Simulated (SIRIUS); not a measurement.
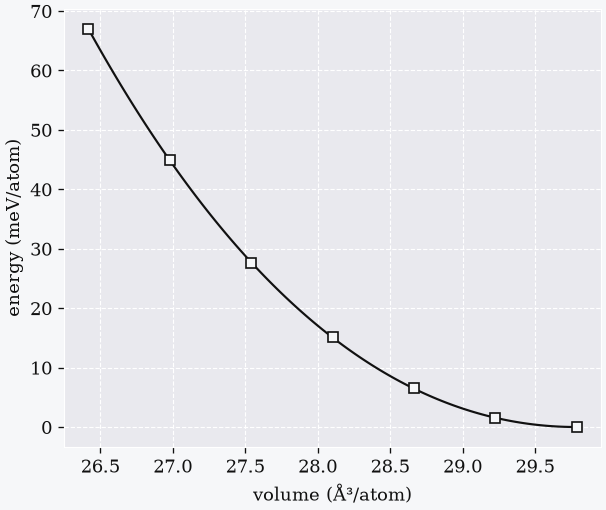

Plotted: energy against volume for CdSe, space group P6_3mc (No. 186).

Cell as given: a = 4.300 Å, b = 4.300 Å, c = 7.020 Å, α = 90.00°, β = 90.00°, γ = 120.00°; 4 atoms.

Computed with SIRIUS 7.12.0: all-electron LAPW DFT, no spin polarisation; energies at scaled volumes of the given cell, shape and fractions fixed, counted from the fit's minimum, third-order Birch-Murnaghan fit. Level: PBE.

```json
{"setting": "k mesh", "value": "7×7×4"}
{"setting": "occupations", "value": "Fermi–Dirac"}
{"setting": "smearing width", "value": "0.05 eV"}
{"setting": "potentials", "value": "all electron FP LAPW"}
{"setting": "program settings", "value": "basis apw+lo standard, gk cutoff 3.65 1/bohr, pw cutoff 20 1/bohr"}
```

Tabulate the plotted points.

| volume (Å³/atom) | energy (meV/atom) |
| --- | --- |
| 26.42 | 67.03 |
| 26.98 | 44.92 |
| 27.54 | 27.64 |
| 28.10 | 15.16 |
| 28.66 | 6.49 |
| 29.23 | 1.47 |
| 29.79 | 0.03 |

Limits of the calculation: the fit and the printed pressures may not fully agree, or the minimum may lie near the end of the range; the atomic fractions, and in a volume scan the shape, are frozen while scaling, which makes layered, chain and framework solids too stiff.

Run time: the PBE equation of state behind this (4 atoms in its input) needed 26 min (wall time) on one thread of Arm Neoverse V2. The host was shared with other jobs.
